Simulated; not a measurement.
## What a change does: single-point calculation on SiO₂

System: SiO₂ (P4₂/mnm, 6 atoms in the cell).
Method of the first run: DFT PBE, scalar-relativistic, plane waves, PAW, PAW set soft_1, no spin polarisation.

The structure derives from a Materials Project entry. Text and figures count atoms from 1; the logs count them from 0 in places.

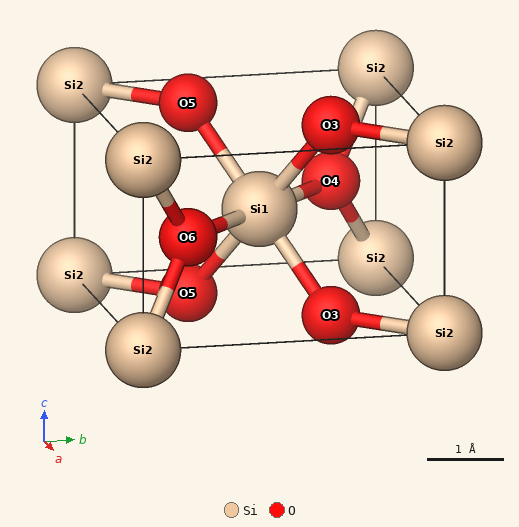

The structure (ball-and-stick view of the cell of the calculation, seen slightly off an axis; atoms are numbered from 1 in the order of the input). An atom can appear more than once, as a periodic image. Near neighbours in the periodic cell (some may lie outside the picture): Si has 6 O at 1.72 to 1.79 Å; O has 3 Si at 1.72 to 1.79 Å.

Input, the first run:
```yaml
crystal:
  lattice:
    - [4.1197438977, 0.0, 0.0]
    - [0.0, 4.1197438977, 0.0]
    - [0.0, 0.0, 2.6160288664]
  atoms:
    - { symbol: Si, position: [0.5, 0.5, 0.5] }
    - { symbol: Si, position: [0.0, 0.0, 0.0] }
    - { symbol: O, position: [0.6930127928, 0.6930127928, 0.0] }
    - { symbol: O, position: [0.1930127928, 0.8069872072, 0.5] }
    - { symbol: O, position: [0.3069872072, 0.3069872072, 0.0] }
    - { symbol: O, position: [0.8069872072, 0.1930127928, 0.5] }
basis:
  ecutwfc: 520.0
kpoints:
  mp_grid: { grid: [6, 6, 10] }
hamiltonian:
  xc: pbe
  pseudopotentials: { kind: paw, paw: { folder: soft_1 } }
scf:
  occupations: { method: gaussian, width: 0.05 }
output:
  forces: true
  stress: true
  eigenvalues: true
```

Launched with:
```bash
dft run input.yaml --threads 2 --pin off --max-ram 4096MiB --backend cpu --events-out ev --progress --plain --runs-dir out
```

Hardware: 2 threads of Arm Neoverse N1, 98 GiB of memory available, shared host.

Output, shortened to warnings, some set-up lines, iterations and results (the first run):
```
Basis set: ecut = 520 eV, 1177 PW (Γ), exchange–correlation on 64×64×40 points (8 copies of the dense FFT grid, shifted against one another)
Symmetry: 16 space group operations
k-points: 60 of 360
Initial density: superposition of atomic densities (chi_scale 0.1, normalization cell, long waves kept (reshape's long-wave potential 0.00 eV rms))
[...]
SCF iter   1: F=—  HF=-3549.143714 eV  |F-HF|=—  |Δ(HF+E_count)|=         —  Δρ=1.60e-1  dr2=8.79e0  ethr=3.10e-3  ⟨swp⟩=6.1  Hψ=7222  notcnv=0
SCF iter   2: F=—  HF=-3546.808736 eV  |F-HF|=—  |Δ(HF+E_count)|=    2.33e0  Δρ=6.47e-2  dr2=6.52e-1  ethr=3.10e-3  ⟨swp⟩=3.9  Hψ=3753  notcnv=0  defer=104
SCF iter   3: F=—  HF=-3546.691161 eV  |F-HF|=—  |Δ(HF+E_count)|=   1.18e-1  Δρ=2.39e-2  dr2=9.12e-2  ethr=2.04e-3  ⟨swp⟩=2.5  Hψ=2584  notcnv=0  defer=104
SCF iter   4: F=—  HF=-3546.722077 eV  |F-HF|=—  |Δ(HF+E_count)|=   3.09e-2  Δρ=2.26e-3  dr2=8.69e-4  ethr=2.85e-4  ⟨swp⟩=2.0  Hψ=1588  notcnv=0  defer=104
SCF iter   5: F=—  HF=-3546.722778 eV  |F-HF|=—  |Δ(HF+E_count)|=   7.01e-4  Δρ=2.95e-4  dr2=9.53e-6  ethr=2.72e-6  ⟨swp⟩=2.4  Hψ=2183  notcnv=0  defer=44
SCF iter   6: F=—  HF=-3546.722813 eV  |F-HF|=—  |Δ(HF+E_count)|=   3.51e-5  Δρ=2.94e-5  dr2=3.50e-7  ethr=2.98e-8  ⟨swp⟩=2.0  Hψ=2187  notcnv=0  defer=44
SCF iter   7: F=-3546.722813 eV  HF=-3546.722813 eV  |F-HF|=1.56e-9  |Δ(HF+E_count)|=   1.10e-7  Δρ=4.33e-6  dr2=4.36e-9  ethr=3.13e-10  ⟨swp⟩=10.1  Hψ=6723  notcnv=0
SCF 1 converged in 7 iterations: F = -3546.722813 eV  dr2 = 4.36e-9
SCF converged after 7 iterations
Free energy (F): -3546.722813 eV
Harris-Foulkes:  -3546.722813 eV  (|F-HF|=1.56e-9)
Internal energy: -3546.722813 eV  (E = F + TS)
E sigma→0 (E₀):  -3546.722813 eV
Fermi energy:    14.586337 eV
--- Per-component energies (eV) ---
  E_band       = 82.817873
  E_kinetic    = 796.661566
  E_local      = -1175.529607  (includes V_loc(G=0)·N_el)
  E_nonlocal   = 252.603704
  E_hartree    = 433.357236
  E_xc         = -407.760263
  E_vxc        = -473.128464  (∫ρ·V_xc dr)
  E_paw        = -1680.234141  (= ΣΔE_a)
  E_vpaw       = -184.503406  (= ΣTr[D̂ρ^β])
  E_aug_tail   = 0.000920  (compensation charges beyond the density's cutoff)
  E_ewald      = -1765.822228
  E_smearing   = -0.000000  (= −TS)
  E_closure    = -0.000000  (closes the sum)
  Σ components = -3546.722813   (vs F -3546.722813, Δ=0.00e0)
--- Forces (eV/Å), atoms counted from 1 ---
  atom   1  Si     0.00000000     0.00000000     0.00000000
  atom   2  Si    -0.00000000     0.00000000     0.00000000
  atom   3  O      0.45581247     0.45581247     0.00000000
  atom   4  O      0.45581247    -0.45581247     0.00000000
  atom   5  O     -0.45581247    -0.45581247     0.00000000
  atom   6  O     -0.45581247     0.45581247     0.00000000
  max |Σ_I F_I| component: 1.11e-16 eV/Å
--- Stress (GPa, compression-positive) ---
       27.383159       0.000000       0.000000
        0.000000      27.383159       0.000000
        0.000000       0.000000      34.500069
  P = ⅓ Tr σ = 29.7555 GPa (297.555 kbar)
```

The input of the second run differs as follows (lines with − go, lines with + come):
```diff
-    - [4.1197438977, 0.0, 0.0]
-    - [0.0, 4.1197438977, 0.0]
-    - [0.0, 0.0, 2.6160288664]
+    - [4.3550670816, 0.0, 0.0]
+    - [0.0, 4.3550670816, 0.0]
+    - [0.0, 0.0, 2.8499558982]
```

What does this change do to the results?

With the same functional and potentials, the second run lies 46.3 meV per atom higher. The gap on the mesh goes from 6.56 to 3.09 eV. The pressure goes from 29.76 to −27.59 GPa. The largest force goes from 0.645 to 0.370 eV/Å. The volume per atom goes from 7.40 to 9.01 Å³. The number of SCF iterations is the same. The plane waves at Γ go from 1177 to 1447. On the same kind of shared host the second run took about 1.5 times as long.

Output, shortened to warnings, some set-up lines, iterations and results (the second run):
```
Basis set: ecut = 520 eV, 1447 PW (Γ), exchange–correlation on 72×72×48 points (8 copies of the dense FFT grid, shifted against one another)
Symmetry: 16 space group operations
k-points: 60 of 360
Initial density: superposition of atomic densities (chi_scale 0.1, normalization cell, long waves kept (reshape's long-wave potential 0.00 eV rms))
[...]
SCF iter   1: F=—  HF=-3548.321578 eV  |F-HF|=—  |Δ(HF+E_count)|=         —  Δρ=1.25e-1  dr2=7.45e0  ethr=3.10e-3  ⟨swp⟩=6.2  Hψ=7023  notcnv=0  defer=2
SCF iter   2: F=—  HF=-3546.668203 eV  |F-HF|=—  |Δ(HF+E_count)|=    1.65e0  Δρ=6.93e-2  dr2=1.10e0  ethr=3.10e-3  ⟨swp⟩=3.1  Hψ=3314  notcnv=0  defer=109
SCF iter   3: F=—  HF=-3546.414011 eV  |F-HF|=—  |Δ(HF+E_count)|=   2.54e-1  Δρ=2.34e-2  dr2=1.01e-1  ethr=3.10e-3  ⟨swp⟩=2.5  Hψ=2641  notcnv=0  defer=109
SCF iter   4: F=—  HF=-3546.444428 eV  |F-HF|=—  |Δ(HF+E_count)|=   3.04e-2  Δρ=9.60e-4  dr2=2.18e-4  ethr=3.16e-4  ⟨swp⟩=3.0  Hψ=2059  notcnv=0  defer=109
SCF iter   5: F=—  HF=-3546.444723 eV  |F-HF|=—  |Δ(HF+E_count)|=   2.95e-4  Δρ=1.77e-4  dr2=5.57e-6  ethr=6.82e-7  ⟨swp⟩=2.0  Hψ=2076  notcnv=0  defer=49
SCF iter   6: F=—  HF=-3546.444805 eV  |F-HF|=—  |Δ(HF+E_count)|=   8.18e-5  Δρ=2.19e-5  dr2=7.05e-8  ethr=3.13e-10  ⟨swp⟩=9.6  Hψ=7974  notcnv=0
SCF iter   7: F=-3546.444805 eV  HF=-3546.444805 eV  |F-HF|=1.18e-10  |Δ(HF+E_count)|=   1.54e-7  Δρ=2.09e-6  dr2=1.62e-9  ethr=2.20e-10  ⟨swp⟩=2.2  Hψ=4698  notcnv=0
SCF 1 converged in 7 iterations: F = -3546.444805 eV  dr2 = 1.62e-9
SCF converged after 7 iterations
Free energy (F): -3546.444805 eV
Harris-Foulkes:  -3546.444805 eV  (|F-HF|=1.18e-10)
Internal energy: -3546.444805 eV  (E = F + TS)
E sigma→0 (E₀):  -3546.444805 eV
Fermi energy:    9.862037 eV
--- Per-component energies (eV) ---
  E_band       = 14.348214
  E_kinetic    = 765.791704
  E_local      = -1297.793192  (includes V_loc(G=0)·N_el)
  E_nonlocal   = 245.901667
  E_hartree    = 470.339798
  E_xc         = -399.580870
  E_vxc        = -462.344597  (∫ρ·V_xc dr)
  E_paw        = -1674.728251  (= ΣΔE_a)
  E_vpaw       = -177.887624  (= ΣTr[D̂ρ^β])
  E_aug_tail   = 0.000856  (compensation charges beyond the density's cutoff)
  E_ewald      = -1656.376518
  E_smearing   = -0.000000  (= −TS)
  E_closure    = -0.000000  (closes the sum)
  Σ components = -3546.444805   (vs F -3546.444805, Δ=0.00e0)
--- Forces (eV/Å), atoms counted from 1 ---
  atom   1  Si     0.00000000    -0.00000000     0.00000000
  atom   2  Si    -0.00000000     0.00000000     0.00000000
  atom   3  O     -0.26150300    -0.26150300     0.00000000
  atom   4  O     -0.26150300     0.26150300     0.00000000
  atom   5  O      0.26150300     0.26150300     0.00000000
  atom   6  O      0.26150300    -0.26150300     0.00000000
  max |Σ_I F_I| component: 1.11e-16 eV/Å
--- Stress (GPa, compression-positive) ---
      -22.117647       0.000000       0.000000
        0.000000     -22.117647       0.000000
        0.000000       0.000000     -38.549540
  P = ⅓ Tr σ = -27.5949 GPa (-275.949 kbar)
```

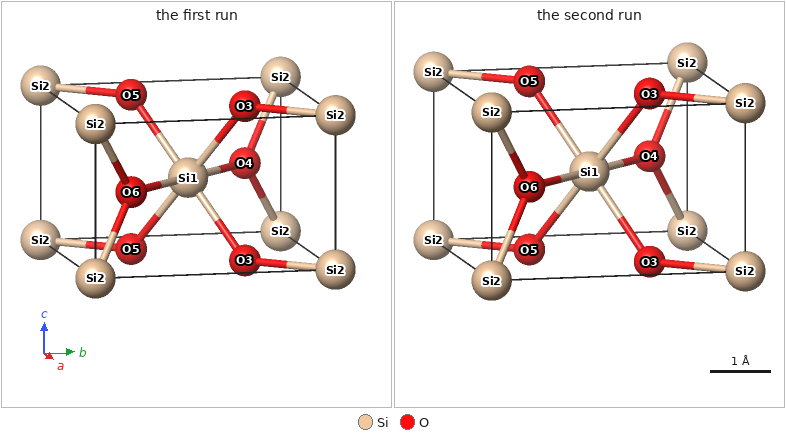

The two input geometries at one scale (ball-and-stick view of the cell of the calculation, seen slightly off an axis). The atoms keep their places relative to the cell (all moves are under 0.005 Å). The volume changes by +21.7 %, with a = b 4.120 → 4.355 Å (+5.7 %), c 2.616 → 2.850 Å (+8.9 %). Among the contacts that change: Si1–O3 1.725 → 1.856 Å, Si1–O4 1.789 → 1.891 Å.

The two runs side by side:

| quantity | the first run | the second run |
| --- | --- | --- |
| outcome | converged | converged |
| free energy per atom (eV) | −591.1205 | −591.0741 |
| gap on the mesh (eV) | 6.56 | 3.09 |
| pressure (GPa) | 29.76 | −27.59 |
| volume per atom (Å³) | 7.40 | 9.01 |
| largest force (eV/Å) | 0.645 | 0.370 |
| SCF iterations | 7 | 7 |
| irreducible k-points | 60 | 60 |
| plane waves at Γ | 1177 | 1447 |
| wall time (shared host) | 4.3 s | 6.3 s |

For the first run: The cell is under a pressure of 30 GPa at this level, so it is not at its volume of zero pressure. For the second run: The cell is under a tension of 28 GPa at this level, so it is not at its volume of zero pressure.
